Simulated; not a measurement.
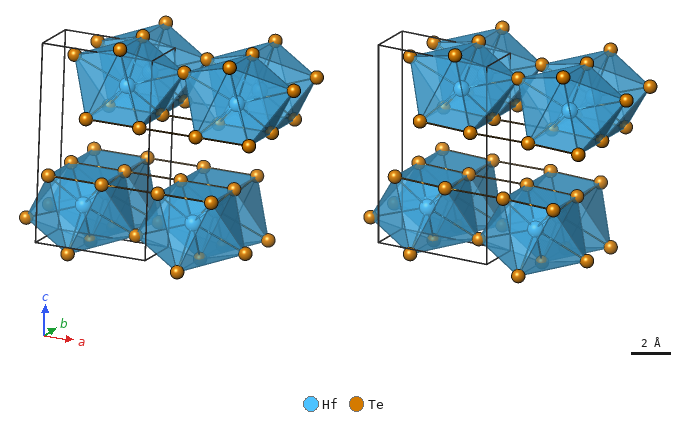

Two geometries of crystalline HfTe₃ (set up in P2_1/m) (coarse preliminary run), drawn at one scale. One is the start of a relaxation, the other its converged end. A polyhedral model of the cell of the calculation, repeated 2 × 2 × 1 with one cell outlined, seen slightly off an axis.

All numbers below come from DFT PBE, scalar-relativistic, plane waves, PAW. Set-up: plane-wave cutoff 420 eV; k-point mesh 4 × 4 × 2; occupations gaussian; smearing width 0.1 eV; no spin polarisation; cell and atoms relaxed; force threshold 0.04 eV/Å; at most 70 steps.

Q: Which geometry has the lower energy?

A: The left one is the relaxed one. The largest moves relative to the cell, 0.33 Å, are those of Te atoms. By element the largest moves are Te 0.33 Å, Hf 0.12 Å. The drawn cell changes as follows: a 5.947 → 5.997 Å (+0.8 %), b 3.985 → 3.851 Å (−3.4 %), c 10.419 → 10.549 Å (+1.2 %), β 97.8° → 93.6°; the volume changes by −0.6 %. Some distances before and after: Te–Te 2.768 → 2.924 Å, Te–Te 3.181 → 3.073 Å, Hf–Te 3.173 → 3.220 Å, Hf–Te 2.933 → 2.978 Å. Among the angles between lasting bonds that change: Hf–Te–Hf 85.6° → 80.6°, Hf–Te–Hf 85.0° → 81.9°, Hf–Te–Te 116.5° → 119.6°. The space group stays P2_1/m (No. 11). Over 7 accepted moves (8 points after the start) the energy falls by 21.4 meV per atom. Largest force component: 0.59 eV/Å at the start, 0.028 eV/Å at the end. The pressure goes from 0.83 to −0.02 GPa. The SCF was repeated once at an unchanged geometry on a basis and grid sized afresh for the cell, which shifted the energy by less than 0.05 meV per atom at most. Cost: 2.1 min on 1 thread of Intel(R) Xeon(R) 6975P-C (Granite Rapids), with other jobs on the host, peak memory 0.71 GiB.

Limits of the set-up: the k-point mesh may be coarse for a cell with partly filled bands; without a dispersion correction the spacing of layers or molecules that only dispersion holds together is unreliable.
